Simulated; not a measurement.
Run report: BiS2, band-structure calculation (part 1 of 2)

BiS2 (C2/m, 12 atoms in the cell), computed with DFT PBE, spin-orbit coupling, plane waves, PAW.

The structure derives from a Materials Project entry. Figures and captions count atoms from 1; the log counts them from 0 in places.

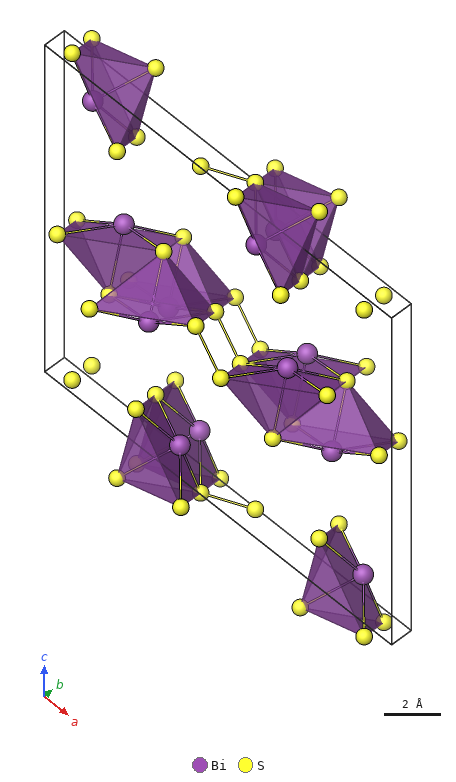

**Figure 1.** The structure as given in the input (polyhedral view of the cell 2 times as large as that of the calculation, set on its symmetry axes, seen slightly off an axis; polyhedra are completed across the faces of the cell).

Summary:

- outcome: converged
- space group (tolerance 0.01 Å): C2/m (12)
- electrons treated: 108
- free energy: −56972.4341 eV
- Fermi energy: 7.414 eV
- gap on the k-point mesh: 0.70 eV
- gap on the band path: 0.70 eV
- net moment of the cell: 0.00 μB
- integrated absolute moment: 0.00 μB
- pressure: 0.44 GPa
- largest force (length of the vector): 0.194 eV/Å
- hardware: 8 threads of Arm Neoverse V2, 24 GiB of memory available, shared host
- wall time: 6 min (CPU time 48 min)
- peak memory: 8.2 GiB

Input:
```yaml
crystal:
  lattice:
    - [7.971535966, -2.0418815291, -0.0507100752]
    - [7.971535966, 2.0418815291, -0.0507100752]
    - [-7.1238797789, 0.0, 9.5056728752]
  atoms:
    - { symbol: Bi, position: [0.7000131996, 0.7000131996, 0.5966598514] }
    - { symbol: Bi, position: [0.6102012387, 0.6102012387, 0.8988831707] }
    - { symbol: Bi, position: [0.3897987613, 0.3897987613, 0.1011168293] }
    - { symbol: Bi, position: [0.2999868004, 0.2999868004, 0.4033401486] }
    - { symbol: S, position: [0.6573232513, 0.6573232513, 0.3459168489] }
    - { symbol: S, position: [0.2085739415, 0.2085739415, 0.8488085859] }
    - { symbol: S, position: [0.0789377395, 0.0789377395, 0.0407268086] }
    - { symbol: S, position: [0.7914260585, 0.7914260585, 0.1511914141] }
    - { symbol: S, position: [0.9637707053, 0.9637707053, 0.5495540977] }
    - { symbol: S, position: [0.9210622605, 0.9210622605, 0.9592731914] }
    - { symbol: S, position: [0.3426767487, 0.3426767487, 0.6540831511] }
    - { symbol: S, position: [0.0362292947, 0.0362292947, 0.4504459023] }
basis:
  ecutwfc: 420
kpoints:
  mp_grid: { grid: [8, 8, 4] }
  band_path:
    path:
      - [[0.0, 0.0, 0.0], [-0.27586141, 0.27586141, 0.0]]
      - [[-0.72413859, -0.27586141, 0.0], [-0.5, -0.5, 0.0], [0.0, 0.0, 0.0], [-0.5, -0.5, 0.5], [-0.74513097, -0.25486903, 0.5]]
      - [[-0.25486903, 0.25486903, 0.5], [0.0, 0.0, 0.5], [0.0, 0.0, 0.0]]
      - [[-0.5, 0.0, 0.5], [0.0, 0.0, 0.0], [-0.5, 0.0, 0.0]]
    npoints: 10
hamiltonian:
  xc: pbe
scf:
  occupations: { method: gaussian, width: 0.02 }
output:
  forces: true
  stress: true
  eigenvalues: true
  populations: true
  dos: { projected: true, de: 0.02 }
  bader: false
  write_density: true
  write_potential: true
  elf: true
  volumetric_format: npy
magnetization:
  noncollinear: true
  spin_orbit: true
```

Command:
```bash
dft run input.yaml --threads 8 --pin off --max-ram 22528MiB --backend cpu --events-out ev --progress --plain --runs-dir out
```

What the program printed:
```
basis.fft_grid_basis auto: the FFT boxes are laid along the combinations [[1, -1, 0], [0, 1, 0], [1, 0, 1]] of the cell's own vectors, 4.084, 8.229 and 9.710 Å long. The dense box has 30×60×72 points. Along the cell's own vectors, as sized, it would have 60×60×80, 2.22 times as many. Of the 4 symmetry operations that the crystal satisfies within crystal.symmetry.tolerance (time reversal apart; of a slab, those that keep its plane) the dense box along the cell's own vectors carries 4, and the one as laid loses 2 of those. basis.fft_grid_basis: typed keeps the cell's own vectors: state it where this run's energies or levels are differenced outside the engine with another run's, or held beside a run that keeps those vectors. Those combinations have planes normal to reciprocal vector 3, as the cell's own vectors have. Each planar average written beside output.write_density, output.write_potential has a row for each plane of the box: 72. The volumetric files lie along those combinations, not along the cell's own vectors: a cube or XSF file states them, and fields.json those of NumPy files.
Engine: dft, aarch64-unknown-linux-gnu
Pseudopotentials: kind: paw_fr
Pseudopotential: Bi, paw_fr, valence charge 15, recommended cutoff 420 eV (normal), Bi.paw#standard-fr
Pseudopotential: S, paw_fr, valence charge 6, recommended cutoff 420 eV (normal), S.paw#standard-fr
Functional definition: PBE
  parameter kappa = 0.804
  parameter beta = 0.06672455060314922
  exchange = pbe_x(kappa = kappa, mu = beta*pi^2/3)
  correlation = pbe_c(beta = beta)
non-collinear run that drives no moment, with spin-orbit: no starting moment large enough to seed its density (crystal.atoms[].spin), no starting occupations that ask for one, no magnetisation constraint and no magnetic field, so the semilocal B_xc is pinned to zero
Crystal: 12 atoms, lattice volume = 307.971 Å³
Basis set: ecut = 420 eV, 6021 PW (Γ), FFT grids on a1−a2, a2, a1+a3, exchange–correlation on 60×120×144 points (8 copies of the dense FFT grid, shifted against one another)
Bands: 132, of which v1, the nominal top of the filled ones, is band 108 counted from 1 (107 counted from 0)
Symmetry: 4 space group operations + 4 with time reversal
Magnetic group: BNS 12.59 (UNI 66), of the structure as read, at distance tolerance 6.8e-5 Å
k-points: 78 of 256
Projection manifold: j_resolved (fully-relativistic pseudo-atomic orbitals)
Non-local potential: Bi, projectors of the file, l = 0: 2, l = 1: 4, l = 2: 4, l = 3: 4
Non-local potential: S, projectors of the file, l = 0: 2, l = 1: 4, l = 2: 4
PAW form: soft (Blöchl's): semilocal exchange-correlation on the pseudo side does not see the compensation charge
PAW one-centre angular grid: Bi, 590 points (default); XC on 96 Gauss nodes
PAW one-centre angular grid: S, 110 points (default); XC on 64 Gauss nodes
Initial density: superposition of atomic densities (chi_scale 0.1, normalization cell, long waves kept (reshape's long-wave potential 0.05 eV rms))
Initial wavefunctions: pseudopotential atomic-orbital guess
Functional: x = pbe(κ = 0.804, μ = 0.2195149727645171), c = pbe(β = 0.06672455060314922)
SCF iter   1: F=—  HF=-56973.167887 eV  |F-HF|=—  |Δ(HF+E_count)|=         —  Δρ=2.99e-2  dr2=3.70e0  dr2_m=0.00e0 (ungated)  ethr=3.10e-3  |M|=0.00e0 ∫|m|=0.00e0 μB  |m|>n=0.0e0 m-floor=0.0e0 τ_xc=0.0e0  β_m=0.30  ⟨swp⟩=6.1  Hψ=24425  notcnv=0  defer=106
preconditioner: auto → Resta (q_TF=auto, 2.291 Å⁻¹)  ε∞=5.1  [insulator: Δε(μ)=0.647 eV  Ē_g=8.628 eV  σ=0.020 eV  W_gap=1.00  n_scr=66 (ndim 8)  ℏωp=17.4 eV  f_vac=0.001  D(μ)=0.00/eV (n_scr^D=0)  ε∞_Penn≈5.1]
spin=Noncollinear: Resta preconditioning applied to the charge; magnetization (m_x, m_y, m_z) channels mix plain (no charge-response kernel on spin).
SCF iter   2: F=—  HF=-56972.652636 eV  |F-HF|=—  |Δ(HF+E_count)|=   5.15e-1  Δρ=2.06e-2  dr2=1.38e0  dr2_m=0.00e0 (ungated)  ethr=3.10e-3  |M|=0.00e0 ∫|m|=0.00e0 μB  |m|>n=0.0e0 m-floor=0.0e0 τ_xc=0.0e0  β_m=0.54  ⟨swp⟩=1.0  Hψ=5928  notcnv=0  defer=490
SCF iter   3: F=—  HF=-56972.420185 eV  |F-HF|=—  |Δ(HF+E_count)|=   2.32e-1  Δρ=5.78e-3  dr2=9.57e-2  dr2_m=0.00e0 (ungated)  ethr=1.28e-3  |M|=0.00e0 ∫|m|=0.00e0 μB  |m|>n=0.0e0 m-floor=0.0e0 τ_xc=0.0e0  β_m=0.67  ⟨swp⟩=2.0  Hψ=6000  notcnv=0  defer=1382
SCF iter   4: F=—  HF=-56972.428815 eV  |F-HF|=—  |Δ(HF+E_count)|=   8.63e-3  Δρ=1.19e-3  dr2=5.50e-3  dr2_m=0.00e0 (ungated)  ethr=8.86e-5  |M|=0.00e0 ∫|m|=0.00e0 μB  |m|>n=0.0e0 m-floor=0.0e0 τ_xc=0.0e0  β_m=0.80  ⟨swp⟩=3.2  Hψ=7406  notcnv=0  defer=1382
SCF iter   5: F=—  HF=-56972.432994 eV  |F-HF|=—  |Δ(HF+E_count)|=   4.18e-3  Δρ=4.50e-4  dr2=1.11e-3  dr2_m=0.00e0 (ungated)  ethr=5.10e-6  |M|=0.00e0 ∫|m|=0.00e0 μB  |m|>n=0.0e0 m-floor=0.0e0 τ_xc=0.0e0  β_m=0.85  ⟨swp⟩=2.0  Hψ=7304  notcnv=0  defer=1382
SCF iter   6: F=—  HF=-56972.433713 eV  |F-HF|=—  |Δ(HF+E_count)|=   7.19e-4  Δρ=1.96e-4  dr2=2.77e-4  dr2_m=0.00e0 (ungated)  ethr=1.02e-6  |M|=0.00e0 ∫|m|=0.00e0 μB  |m|>n=0.0e0 m-floor=0.0e0 τ_xc=0.0e0  β_m=0.85  ⟨swp⟩=2.0  Hψ=6290  notcnv=0  defer=1382
SCF iter   7: F=—  HF=-56972.433834 eV  |F-HF|=—  |Δ(HF+E_count)|=   1.21e-4  Δρ=6.26e-5  dr2=2.08e-5  dr2_m=0.00e0 (ungated)  ethr=2.56e-7  |M|=0.00e0 ∫|m|=0.00e0 μB  |m|>n=0.0e0 m-floor=0.0e0 τ_xc=0.0e0  β_m=0.87  ⟨swp⟩=2.0  Hψ=6293  notcnv=0  defer=1382
SCF iter   8: F=—  HF=-56972.434143 eV  |F-HF|=—  |Δ(HF+E_count)|=   3.09e-4  Δρ=1.92e-5  dr2=1.59e-6  dr2_m=0.00e0 (ungated)  ethr=1.93e-8  |M|=0.00e0 ∫|m|=0.00e0 μB  |m|>n=0.0e0 m-floor=0.0e0 τ_xc=0.0e0  β_m=0.93  ⟨swp⟩=2.0  Hψ=7576  notcnv=0  defer=1382
SCF iter   9: F=-56972.434146 eV  HF=-56972.434146 eV  |F-HF|=8.40e-8  |Δ(HF+E_count)|=   3.11e-6  Δρ=4.33e-6  dr2=8.14e-8  dr2_m=0.00e0 (ungated)  ethr=9.26e-11  |M|=0.00e0 ∫|m|=0.00e0 μB  |m|>n=0.0e0 m-floor=0.0e0 τ_xc=0.0e0  ⟨swp⟩=15.0  Hψ=48647  notcnv=0
SCF 1 converged in 9 iterations: F = -56972.434146 eV  dr2 = 8.14e-8
  greatest PAW one-centre occupation: 0.989 electrons in one spin orbital (limit 2), on the Bi atom at site 3 (counted from 0), in its partial waves of l = 2
NSCF: frozen V_eff on 94 k-points
SCF converged after 9 iterations
Magnetization: |M| = 0.0000 μB,  M = (+0.0000, +0.0000, +0.0000) μB
Absolute magnetization: 0.0000 μB (∫|m|)
  site 0: m = (+0.0000, +0.0000, +0.0000) μB, |m| = 0.0000 μB  (R = 1.08 Å)
  site 1: m = (+0.0000, +0.0000, +0.0000) μB, |m| = 0.0000 μB  (R = 1.08 Å)
  site 2: m = (+0.0000, +0.0000, +0.0000) μB, |m| = 0.0000 μB  (R = 1.08 Å)
  site 3: m = (+0.0000, +0.0000, +0.0000) μB, |m| = 0.0000 μB  (R = 1.08 Å)
  site 4: m = (+0.0000, +0.0000, +0.0000) μB, |m| = 0.0000 μB  (R = 1.08 Å)
  site 5: m = (+0.0000, +0.0000, +0.0000) μB, |m| = 0.0000 μB  (R = 1.08 Å)
  site 6: m = (+0.0000, +0.0000, +0.0000) μB, |m| = 0.0000 μB  (R = 0.86 Å)
  site 7: m = (+0.0000, +0.0000, +0.0000) μB, |m| = 0.0000 μB  (R = 1.08 Å)
  site 8: m = (+0.0000, +0.0000, +0.0000) μB, |m| = 0.0000 μB  (R = 0.86 Å)
  site 9: m = (+0.0000, +0.0000, +0.0000) μB, |m| = 0.0000 μB  (R = 0.86 Å)
  site 10: m = (+0.0000, +0.0000, +0.0000) μB, |m| = 0.0000 μB  (R = 1.08 Å)
  site 11: m = (+0.0000, +0.0000, +0.0000) μB, |m| = 0.0000 μB  (R = 0.86 Å)
Free energy (F): -56972.434146 eV
Harris-Foulkes:  -56972.434146 eV  (|F-HF|=8.40e-8)
Internal energy: -56972.434146 eV  (E = F + TS)
E sigma→0 (E₀):  -56972.434146 eV
Fermi energy:    7.413564 eV
--- Per-component energies (eV) ---
  E_band       = -531.201501
  E_kinetic    = 2055.263088
  E_local      = -7761.514764  (includes V_loc(G=0)·N_el)
  E_nonlocal   = 2481.562282
  E_hartree    = 2577.778669
  E_xc         = -1381.840366
  E_vxc        = -1274.219695  (∫ρ·V_xc dr)
  E_paw        = -47624.185825  (= ΣΔE_a)
  E_vpaw       = -1187.853181  (= ΣTr[D̂ρ^β])
  E_aug_tail   = -0.001497  (compensation charges beyond the density's cutoff)
  E_ewald      = -7319.495733
  E_smearing   = -0.000000  (= −TS)
  E_closure    = -0.000000  (closes the sum)
  Σ components = -56972.434146   (vs F -56972.434146, Δ=0.00e0)
--- Forces (eV/Å), atoms counted from 1 ---
  atom   1  Bi    -0.00096641    -0.00000000     0.01485967
  atom   2  Bi     0.03096759    -0.00000000    -0.02074176
  atom   3  Bi    -0.03096759     0.00000000     0.02074176
  atom   4  Bi     0.00096641     0.00000000    -0.01485967
  atom   5  S     -0.03894239    -0.00000000    -0.02680197
  atom   6  S      0.03365301     0.00000000    -0.02600910
  atom   7  S     -0.19393446    -0.00000000     0.01150495
  atom   8  S     -0.03365301    -0.00000000     0.02600910
  atom   9  S      0.18691577     0.00000000     0.00913056
  atom  10  S      0.19393446     0.00000000    -0.01150495
  atom  11  S      0.03894239     0.00000000     0.02680197
  atom  12  S     -0.18691577    -0.00000000    -0.00913056
  max |Σ_I F_I| component: 3.47e-18 eV/Å
--- Stress (GPa, compression-positive) ---
        0.265188      -0.000000       0.016623
       -0.000000       0.667627      -0.000000
        0.016623      -0.000000       0.381111
  P = ⅓ Tr σ = 0.4380 GPa (4.380 kbar)
--- Band table (eV; the first three rows and the last of 78) ---
```
